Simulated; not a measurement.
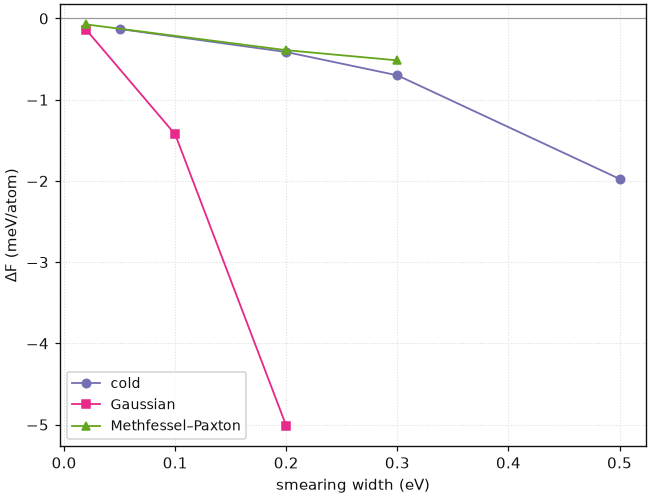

Free energy against smearing width for several smearing schemes.
System: WO$_{2}$ (P4_2/mnm, 6 atoms in the cell).
Method: DFT PBE, scalar-relativistic, plane waves, PAW; cutoff 420 eV, 8×8×12 k-mesh.
ΔF is counted from the tetrahedron result.

Which schemes tolerate a large width?

Answer. Cold smearing: −2 meV/atom at 0.5 eV. Gaussian smearing: −5 meV/atom at 0.2 eV. Methfessel–Paxton smearing: within 1 meV/atom of zero at 0.3 eV. Plain smearing lowers the free energy by a term of second order in the width; Methfessel–Paxton and cold smearing are built to cancel that term.

Time and hardware: 11 timed runs behind this (PBE single point) needed 12 to 19 s of wall time each (median 15 s), on one thread of AMD EPYC 7R43 (Zen 3) or Intel Xeon Platinum 8259CL (Skylake/Cascade Lake). Shared hosts; development build.
